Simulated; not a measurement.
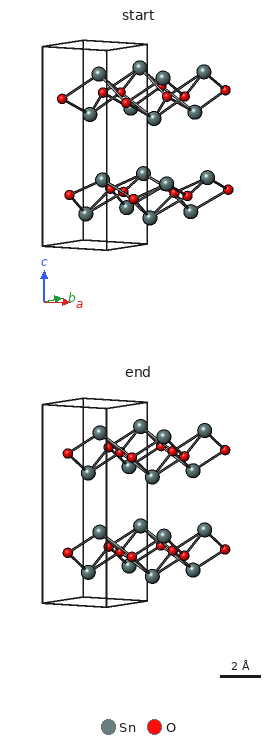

The structure of a crystal of SnO (set up in P1) before (top) and after (bottom) a relaxation, at one scale.

A ball-and-stick model of the cell of the calculation, repeated 2 × 2 × 1 with one cell outlined, seen from a free direction.

Case: cure: more steps.

Computed with DFT PBE, scalar-relativistic, plane waves, PAW.

Input file:
```yaml
crystal:
  lattice:
    - [2.736912, -2.737796, 0.0]
    - [2.736912, 2.737796, 0.0]
    - [0.0, 0.0, 10.22196]
  atoms:
    - { symbol: Sn, position: [0.7316744137, 0.2348602752, 0.8693270431] }
    - { symbol: Sn, position: [0.245056596, 0.6776435101, 0.1453523357] }
    - { symbol: Sn, position: [0.7917733682, 0.2299951068, 0.3408605684] }
    - { symbol: Sn, position: [0.2127032315, 0.8282865442, 0.638062206] }
    - { symbol: O, position: [0.2698494043, 0.2385502518, 0.2547051966] }
    - { symbol: O, position: [0.7508340437, 0.7335206139, 0.7620129686] }
    - { symbol: O, position: [0.1512739861, 0.2435360976, 0.733317199] }
    - { symbol: O, position: [0.7728060069, 0.7677431157, 0.2634321203] }
basis:
  ecutwfc: 420
kpoints:
  mp_grid: { grid: [6, 6, 2] }
hamiltonian:
  xc: pbe
scf:
  occupations: { method: gaussian, width: 0.02 }
output:
  forces: true
  stress: true
  eigenvalues: true
relax:
  adjacent_minimum: "off"
  f_tol: 0.005
  max_steps: 100
  cell: { stress_tol: 0.05 }
```

Run as
```bash
dft run input.yaml --threads 2 --pin off --max-ram 5120MiB --backend cpu --events-out ev --progress --plain --runs-dir out
```

### Summarise the run.

Over 6 accepted moves (7 points after the start) the energy falls by 2.094 eV per cell of the calculation. Largest force component: 5.1 eV/Å at the start, 0.0029 eV/Å at the end. The pressure goes from 9.59 to −0.01 GPa. The SCF was repeated once at an unchanged geometry on a basis and grid sized afresh for the cell, which shifted the energy by 2.7 meV per cell of the calculation at most. O7 moves most relative to the cell: 0.39 Å roughly along [3 0 1]. By element the largest moves are O 0.39 Å, Sn 0.34 Å. The drawn cell changes as follows: a 3.871 → 3.868 Å (−0.1 %), b 3.871 → 3.867 Å (−0.1 %), c 10.222 → 10.170 Å (−0.5 %); the volume changes by −0.7 %. Near-neighbour distances that change, for instance: Sn1–O7 2.642 → 2.255 Å, Sn4–O7 1.894 → 2.255 Å, Sn3–O8 1.958 → 2.255 Å, Sn4–O7 (another image) 2.476 → 2.255 Å. Among the angles between lasting bonds that change: Sn3–O8–Sn3 135.2° → 118.1°, O8–Sn3–O8 135.2° → 118.1°, Sn2–O8–Sn3 91.1° → 105.3°. The space group (tolerance 0.01 Å) goes from P1 (No. 1) to P4/nmm (No. 129).

Limits of the set-up: without a dispersion correction the spacing of layers or molecules that only dispersion holds together is unreliable.

Cost: the PBE cell relaxation behind this (8 atoms in its input) needed 3.7 min of wall time on 2 threads of Intel Xeon at 2.5 GHz (Skylake/Cascade Lake), with a peak memory of 0.55 GiB. The host was shared with other jobs. The program was a development build.
